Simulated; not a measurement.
## A series of single points on Rh

System: Rh (2 atoms in the cell).
Method: DFT PBE, scalar-relativistic, plane waves, PAW, no spin polarisation.

The 6 runs differ only in the geometry, by a strain of the cell at fixed fractional positions. Against run 4, the strain is εxx = −0.03 η, εxz = η and εzz = −0.03 η. The structure derives from a Materials Project entry.

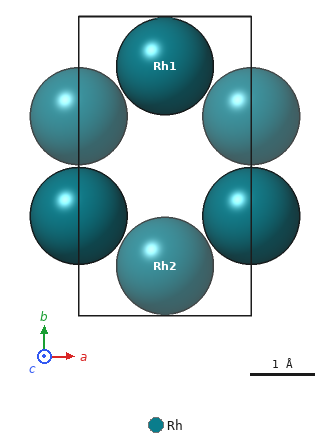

Figure 1. The structure of run 4 (spheres-only view of the cell 2 times as large as that of the calculation, set on its symmetry axes, along the c axis; atoms are numbered from 1 in the order of the input).

## Input of run 4
```yaml
crystal:
  lattice:
    - [2.7247891234, 0.0, 0.0765665744]
    - [-1.3623945617, 2.3597366008, -0.0382832872]
    - [0.1232140798, 0.0, 4.3848426969]
  atoms:
    - { symbol: Rh, position: [0.6666666667, 0.3333333333, 0.75] }
    - { symbol: Rh, position: [0.3333333333, 0.6666666667, 0.25] }
basis:
  ecutwfc: 420
kpoints:
  mp_grid: { grid: [24, 24, 14] }
hamiltonian:
  xc: pbe
scf:
  occupations: { method: gaussian, width: 0.15 }
output:
  forces: true
  stress: true
  eigenvalues: true
```

Command:
```bash
dft run input.yaml --threads 1 --pin off --max-ram 2560MiB --backend cpu --events-out ev --progress --plain --runs-dir out
```

Lattice vectors (Å) and fractional positions of run 4:
```
   2.724789    0.000000    0.076567
  -1.362395    2.359737   -0.038283
   0.123214    0.000000    4.384843
Rh  0.666667  0.333333  0.750000
Rh  0.333333  0.666667  0.250000
```

Run 2 differs from it as follows:
```diff
-    - [2.7247891234, 0.0, 0.0765665744]
-    - [-1.3623945617, 2.3597366008, -0.0382832872]
-    - [0.1232140798, 0.0, 4.3848426969]
+    - [2.7247891234, 0.0, -0.1021795921]
+    - [-1.3623945617, 2.3597366008, 0.0510897961]
+    - [-0.1644316011, 0.0, 4.3848426969]
```

## Results, with one run withheld

```tsv
run	strain parameter η (%)	free energy per atom, from the lowest run given (meV)	pressure (GPa)
1	−10.3181	69.92	4.47
2	−6.5652	?	?
3	−0.9357	0.00	0.40
4	0.0000	5.68	0.73
5	1.8765	24.01	1.81
6	3.7530	51.97	3.44
```

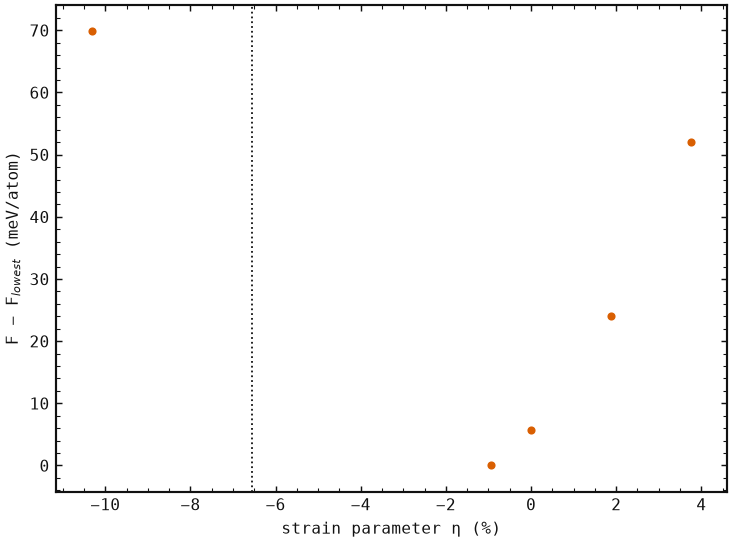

Figure 2. Free energy per atom of the runs given; the dotted line marks run 2.

Fit the runs given and predict run 2.

A cubic polynomial in the coordinate, fitted to the 5 runs given, misses them by at most 0.03 meV per atom. With x = η + 1.1249, it reads F = −0.83642 + 4.2657 x + 1.3296 x² + 0.0030866 x³ (meV per atom). At run 2 it gives 14.81 meV per atom, and the run itself gives 13.70. The fit has its minimum at η = −2.7381 %.

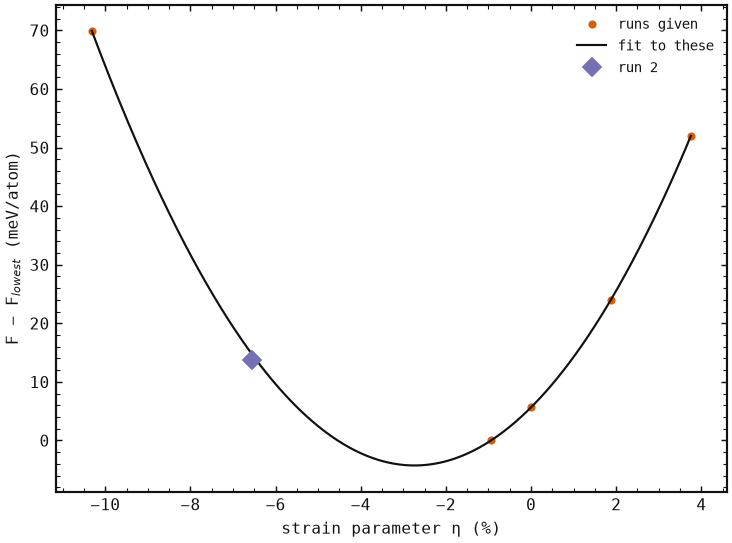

Figure 3. The fit and the withheld run.

## Output, shortened to warnings, some set-up lines, iterations and results (run 2)
```
Basis set: ecut = 420 eV, 561 PW (Γ), exchange–correlation on 40×40×60 points (8 copies of the dense FFT grid, shifted against one another)
Symmetry: 4 space group operations
k-points: 2114 of 8064
Initial density: superposition of atomic densities (neutral atoms: chi_scale 0, normalization atom), corrected by the library's trained network
[...]
SCF iter   1: F=—  HF=-12805.681855 eV  |F-HF|=—  |Δ(HF+E_count)|=         —  Δρ=8.91e-3  dr2=4.17e-3  ethr=1.77e-3  ⟨swp⟩=4.6  Hψ=166516  notcnv=0
SCF iter   2: F=—  HF=-12805.684025 eV  |F-HF|=—  |Δ(HF+E_count)|=   2.17e-3  Δρ=4.51e-3  dr2=1.10e-3  ethr=1.23e-5  ⟨swp⟩=2.0  Hψ=79438  notcnv=0
SCF iter   3: F=—  HF=-12805.684538 eV  |F-HF|=—  |Δ(HF+E_count)|=   5.13e-4  Δρ=5.52e-4  dr2=4.48e-5  ethr=3.23e-6  ⟨swp⟩=2.4  Hψ=60351  notcnv=0
SCF iter   4: F=—  HF=-12805.684556 eV  |F-HF|=—  |Δ(HF+E_count)|=   1.81e-5  Δρ=1.84e-4  dr2=4.54e-6  ethr=1.32e-7  ⟨swp⟩=2.4  Hψ=77403  notcnv=0
SCF iter   5: F=—  HF=-12805.684557 eV  |F-HF|=—  |Δ(HF+E_count)|=   4.30e-7  Δρ=7.63e-5  dr2=5.45e-7  ethr=1.34e-8  ⟨swp⟩=2.3  Hψ=68345  notcnv=0
SCF iter   6: F=-12805.684557 eV  HF=-12805.684557 eV  |F-HF|=1.88e-8  |Δ(HF+E_count)|=   1.86e-8  Δρ=1.32e-5  dr2=3.08e-8  ethr=2.94e-10  ⟨swp⟩=4.0  Hψ=146075  notcnv=0
SCF 1 converged in 6 iterations: F = -12805.684557 eV  dr2 = 3.08e-8
SCF converged after 6 iterations
Free energy (F): -12805.684557 eV
Harris-Foulkes:  -12805.684557 eV  (|F-HF|=1.88e-8)
Internal energy: -12805.644603 eV  (E = F + TS)
E sigma→0 (E₀):  -12805.664580 eV
Entropy (-TS):   -0.039954 eV (-19.977 meV/atom)
Fermi energy:    21.823202 eV
--- Per-component energies (eV) ---
  E_band       = -189.539025
  E_kinetic    = 1145.915117
  E_local      = -3188.619417  (includes V_loc(G=0)·N_el)
  E_nonlocal   = 709.386264
  E_hartree    = 1121.356613
  E_xc         = -443.499220
  E_vxc        = -556.732177  (∫ρ·V_xc dr)
  E_paw        = -7173.844355  (= ΣΔE_a)
  E_vpaw       = -542.214600  (= ΣTr[D̂ρ^β])
  E_aug_tail   = 0.001744  (compensation charges beyond the density's cutoff)
  E_ewald      = -4976.341348
  E_smearing   = -0.039954  (= −TS)
  E_closure    = 0.000000  (closes the sum)
  Σ components = -12805.684557   (vs F -12805.684557, Δ=0.00e0)
--- Forces (eV/Å), atoms counted from 1 ---
  atom   1  Rh     0.00000000    -0.07517443    -0.00000000
  atom   2  Rh    -0.00000000     0.07517443     0.00000000
  max |Σ_I F_I| component: 0.00e0 eV/Å
--- Stress (GPa, compression-positive) ---
        0.875198      -0.000000       5.488561
       -0.000000       0.166894      -0.000000
        5.488553      -0.000000       2.577548
  P = ⅓ Tr σ = 1.2065 GPa (12.065 kbar)
```

Run times: 6 timed runs behind this (PBE single point; inputs of 2 atoms) needed 26 to 38 s of wall time each (median 31 s), on one thread of Intel Xeon Gold 6455B (Sapphire Rapids). The hosts were shared with other jobs. The program was a development build.
